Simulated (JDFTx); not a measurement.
## Energy of KI along an even scaling of the cell

System: KI (Pm-3m, 2 atoms in the cell).
Method: Kohn-Sham DFT of a periodic cell, PBE, PseudoDojo-SR-PBE-0.5-standard, no spin polarisation (JDFTx 1.7.0 (patched build)).

The 7 runs differ only in the geometry, by an even scaling of the cell at fixed fractional positions. The structure derives from a Materials Project entry.

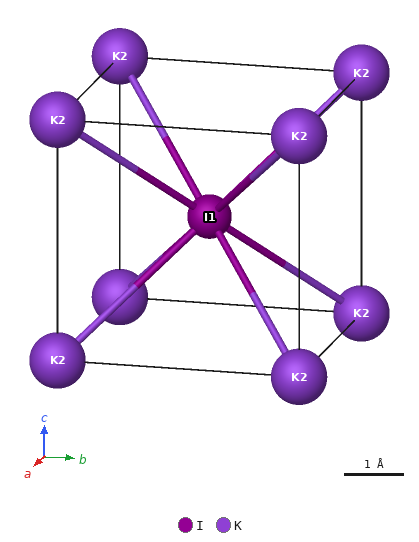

Figure 1. The structure of run 4 (ball-and-stick view of the cell of the calculation, seen slightly off an axis; atoms are numbered from 1 in the order of the input).

### Input of run 4
```
lattice \
    8.1091864343     0.0000000000     0.0000000000 \
    0.0000000000     8.1091864343     0.0000000000 \
    0.0000000000     0.0000000000     8.1091864343
coords-type Lattice
ion I      0.5000000000     0.5000000000     0.5000000000 1
ion K      0.0000000000     0.0000000000     0.0000000000 1

ion-species pseudo/I.upf
ion-species pseudo/K.upf
elec-cutoff 37 296
elec-ex-corr gga-PBE
kpoint-folding 6 6 6
elec-smearing Fermi 0.0018374661
elec-n-bands 14
electronic-SCF nIterations 100 energyDiffThreshold 1e-09
electronic-minimize nIterations 30 energyDiffThreshold 1e-7
forces-output-coords Cartesian

dump-name run.$VAR
dump End Ecomponents EigStats BandEigs Kpoints Forces Stress
```

Command:
```bash
jdftx -c 1 -i KI.in -o KI.out
```

Run 3 differs from it as follows:
```diff
-    8.1091864343     0.0000000000     0.0000000000 \
-    0.0000000000     8.1091864343     0.0000000000 \
-    0.0000000000     0.0000000000     8.1091864343
+    8.0547607243     0.0000000000     0.0000000000 \
+    0.0000000000     8.0547607243     0.0000000000 \
+    0.0000000000     0.0000000000     8.0547607243
```

### Results, with one run withheld

| run | volume per atom (Å³) | free energy per atom, from the lowest run given (meV) | pressure (GPa) | gap on the mesh (eV) |
| --- | --- | --- | --- | --- |
| 1 | 37.139 | 16.30 | 1.52 | 3.49 |
| 2 | 37.929 | 9.78 | 1.13 | 3.43 |
| 3 | 38.720 | ? | ? | ? |
| 4 | 39.510 | 1.98 | 0.47 | 3.33 |
| 5 | 40.300 | 0.34 | 0.19 | 3.28 |
| 6 | 41.090 | 0.00 | −0.06 | 3.23 |
| 7 | 41.880 | 0.82 | −0.28 | 3.19 |

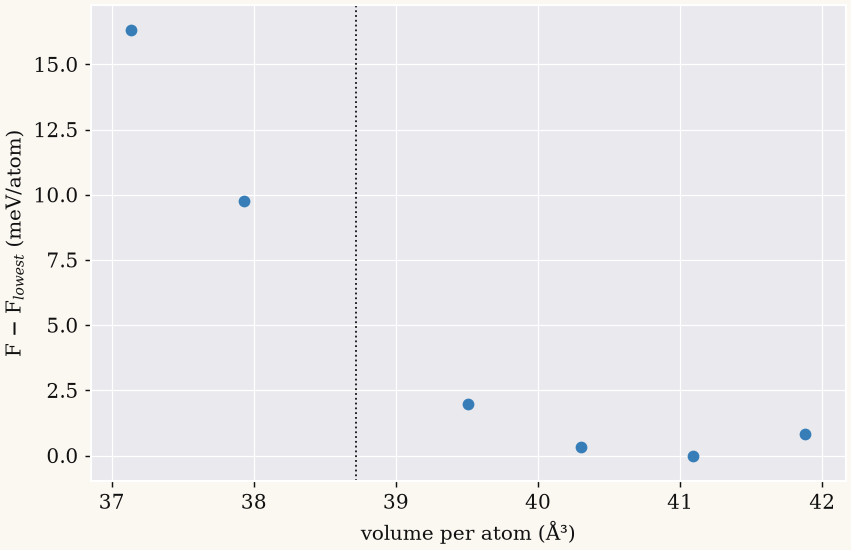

Figure 2. Free energy per atom of the runs given; the dotted line marks run 3.

What should run 3 give?

A cubic polynomial in V^(−2/3) (the Birch–Murnaghan form), fitted to the 6 runs given, misses them by under 0.01 meV per atom. With x = V^(−2/3) − 0.08610 Å⁻², it reads F = 1.773 + 1925 x + 5.1793e+05 x² + 2.1258e+06 x³ (meV per atom). At run 3 it gives 5.07 meV per atom, and the run itself gives 5.06. The slope of the fit gives a pressure −dF/dV of 0.78 GPa there, and the run prints 0.78 GPa. The fit has its minimum at 40.915 Å³ per atom, where V d²F/dV² gives 12.5 GPa: the bulk modulus at this level, since symmetry fixes the shape and the positions. The gap on the mesh goes, without turning, from 3.49 eV in run 1 to 3.19 eV in run 7; run 3 has 3.38 eV. These are gaps of this functional on this mesh, which can miss the band edges; they aren't the measured gap.

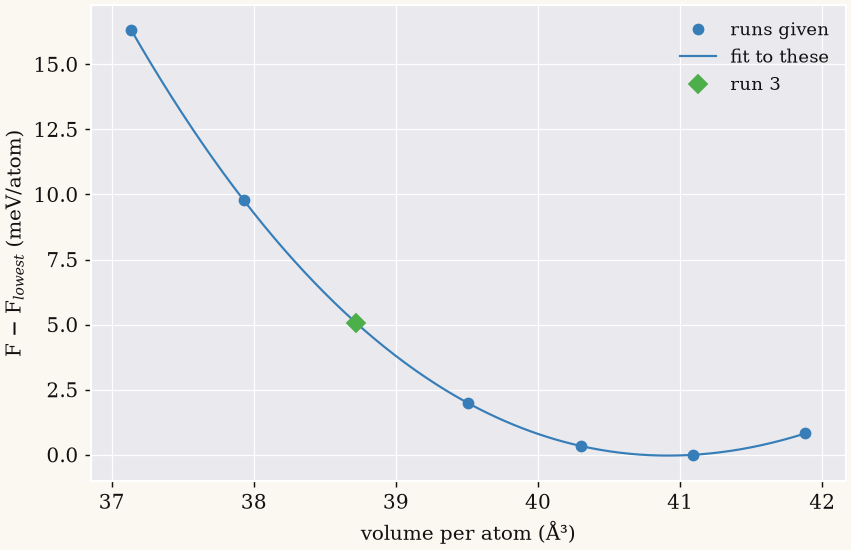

Figure 3. The fit and the withheld run.

### Some lines of the output (run 3)
```
[...]
unit cell volume = 522.586
     Etot =      -40.1240218664594863
        F =      -40.1240218664594863
	HOMO-LUMO gap: +0.124148
	Optical gap  : +0.137816 at state 0 ( [ +0.000000 +0.000000 +0.000000 ] spin 0 )
```

Notes on the run: WARNING: large normalization error in atomic orbital 2s (integral: 0.980832).

Timing: 7 timed runs behind this (PBE equation of state; inputs of 2 atoms) needed 1.9 to 2.1 min of wall time each (median 2 min), on one thread of Arm Neoverse V1. The hosts were shared with other jobs.
